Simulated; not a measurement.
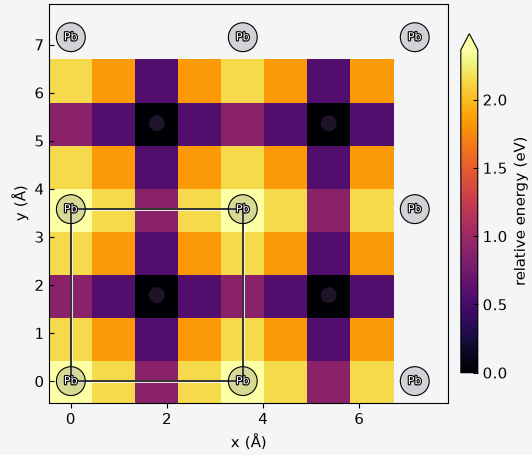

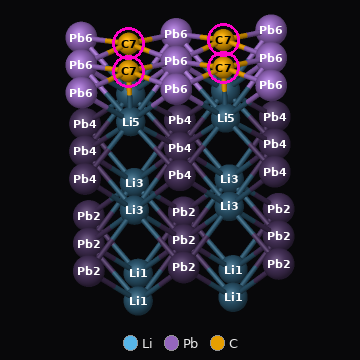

Energy landscape of C on a LiPb(100) slab cut from the Pm-3m phase (6 atoms of substrate and one adsorbate in a 1 × 1 cell). One C atom a 1 × 1 cell is placed over a mesh of places on the rigid (1 0 0) surface, and only its height is relaxed. Places are given modulo a cell vector. The map is drawn in real space over the plane of the surface. The scan uses a 4 × 4 grid. All energies are given in eV relative to the lowest grid point. The relaxed height changes by up to 1.1 Å between neighbouring points. With one adsorbate in each 1 × 1 cell, its nearest image is 3.6 Å away, so neighbouring adsorbates interact. These are results of DFT PBE, scalar-relativistic, plane waves, PAW, not measurements.

Drawn: one coloured cell a grid point, labelled circles for the atoms of the top layer and small ones for the second layer, the outline of one cell of the 2 × 2 shown, one colour for all values above the top of the scale. The second picture is the structure at the lowest point; rings mark the moved atoms.

What does the map say about the system?

The lowest grid point is at a fourfold hollow over a second-layer Li atom, (2/4, 2/4) of the cell vectors. The highest grid point, the top site over a surface Pb atom, (0/4, 0/4) of the cell vectors, lies 2.36 eV above the lowest. At the lowest point the adsorbate has 1 Li at 1.98 Å as nearest neighbours, at the highest 1 Pb at 2.20 Å. Its relaxed height above the top atom is 0.23 Å at the lowest and 2.20 Å at the highest point.
